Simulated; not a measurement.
A periodic structure is given below.

```yaml
crystal:
  lattice:
    - [4.17976, 0.00000, 0.00000]
    - [-2.08988, 3.61978, 0.00000]
    - [0.00000, 0.00000, 11.53755]
  atoms:
    - { symbol: Se, position: [0.66667, 0.33333, 0.21757] }
    - { symbol: Se, position: [0.00000, 0.00000, 0.11576] }
    - { symbol: Se, position: [0.33333, 0.66667, 0.55090] }
    - { symbol: Se, position: [0.66667, 0.33333, 0.44910] }
    - { symbol: Se, position: [0.00000, 0.00000, 0.88424] }
    - { symbol: Se, position: [0.33333, 0.66667, 0.78243] }
```

**What crystal do these data define?**

The element is selenium. It belongs to space group R-3m (No. 166) and has a rhombohedral (trigonal R) lattice. The cell holds six atoms. The neighbours of Se are four Se in a distorted tetrahedral arrangement at 2.67 to 2.68 Å. The bonds build a three-dimensional framework.

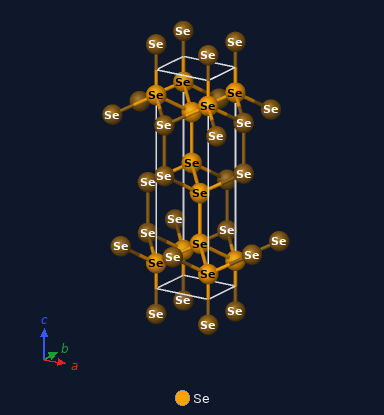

Drawn in the ball-and-stick manner and seen slightly off an axis. The parallelepiped is the conventional unit cell. The bonded neighbours beyond the faces are included, in fainter colours.

Its origin is a structure listed in the Materials Project. The cell was then strained or its atoms displaced on purpose. It went into a calculation with the program.

Timing: the PBEsol single point behind this (2 atoms in its input) took 15 s on one thread (processor not recorded). The program was a development build.
